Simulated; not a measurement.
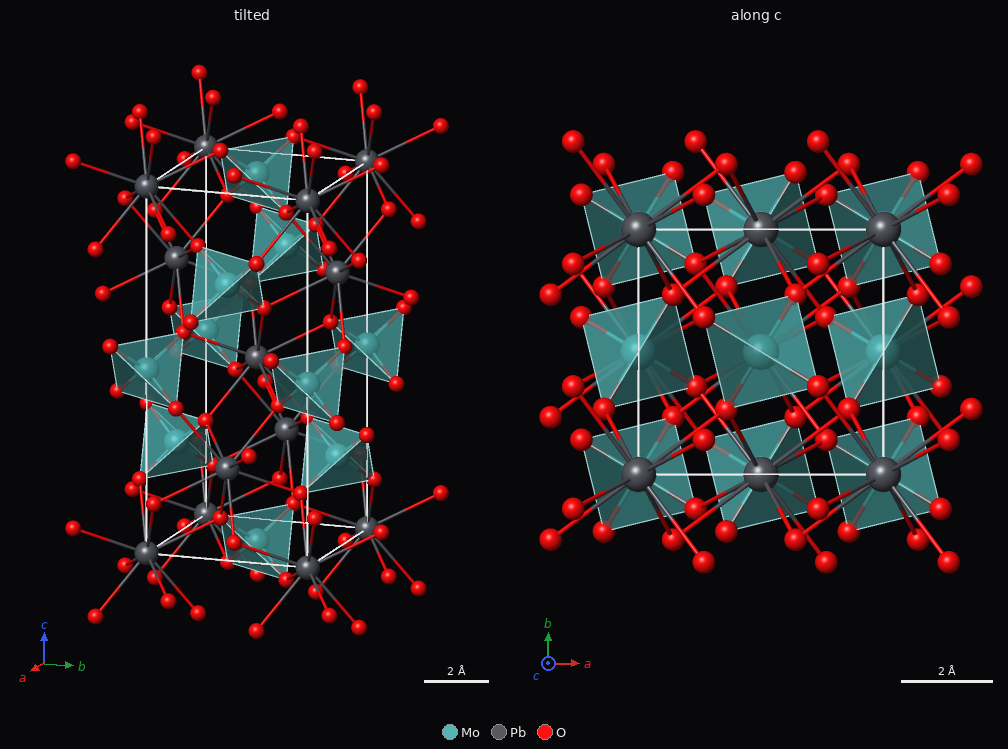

Crystal structure, polyhedral style, seen slightly off an axis and along the c axis. The box is the conventional unit cell; atoms on or close to its faces, edges and corners are drawn wherever they repeat. Some neighbours outside the box are added.

MoPbO4, space group I4_1/a (No. 88), a = 5.427 Å, b = 5.427 Å, c = 11.968 Å, α = 90.00°, β = 90.00°, γ = 90.00°. Origin of the cell: a structure as deposited in the Crystallography Open Database. Earlier steps of the study may have refined or changed the cell and positions. It went into a calculation with the program.

This one geometry was computed with an electronic-structure code (DFT, plane waves, PAW) at six levels of theory: Hartree-Fock, dielectric-dependent PBE0 (fraction 1/eps_inf of PBE), LDA, PBE with spin-orbit coupling, r2SCAN and PBE.

Which level gives the highest pressure at this volume, and what does that say about its equilibrium volume?

Highest: PBE with spin-orbit coupling (5.3 GPa) and PBE (5.3 GPa), which points to the largest equilibrium volume. Lowest, with the smallest volume: LDA (-3.6 GPa). Levels within 0.5 GPa of each other can't be told apart.

How does the band gap change with the level of theory?

PBE with spin-orbit coupling: a gap of 2.48 eV, indirect; LDA: a gap of 2.57 eV, indirect; PBE: a gap of 2.62 eV, indirect; r2SCAN: a gap of 2.88 eV, indirect; dielectric-dependent PBE0 (fraction 1/eps_inf of PBE): a gap of 3.88 eV, indirect; Hartree-Fock: a gap of 10.23 eV, indirect.

Collect the results in a table.

| level | cutoff (eV) | k-mesh of the run's cell | gap (eV) | pressure (GPa) |
| --- | --- | --- | --- | --- |
| Hartree-Fock | 420 | 4×4×4 | 10.23 | -2.6 |
| dielectric-dependent PBE0 (fraction 1/eps_inf of PBE) | 420 | 4×4×4 | 3.88 | 0.9 |
| LDA | 420 | 6×6×6 | 2.57 | -3.6 |
| PBE with spin-orbit coupling | 420 | 6×6×6 | 2.48 | 5.3 |
| r2SCAN | 500 | 6×6×6 | 2.88 | 1.3 |
| PBE | 420 | 6×6×6 | 2.62 | 5.3 |

Gaps are taken on the k-mesh, the band path or extra points of each run.

Timing: 6 timed runs behind this (inputs of 12 atoms) took 5 s to 3.5 min of wall time each (median 22 s), on 4 threads of Intel Xeon 6975P-C (Granite Rapids). Among them: LDA single point, 5 s; PBE band structure, 6.1 s; r2SCAN single point, 9.4 s. Launch command: `dft run input.yaml --threads 4 --pin off --max-ram 7372MiB --backend cpu --events-out ev --progress --plain --runs-dir out`. The times give a sense of scale, and aren't a controlled comparison. The hosts were shared with other jobs. The program was a development build.
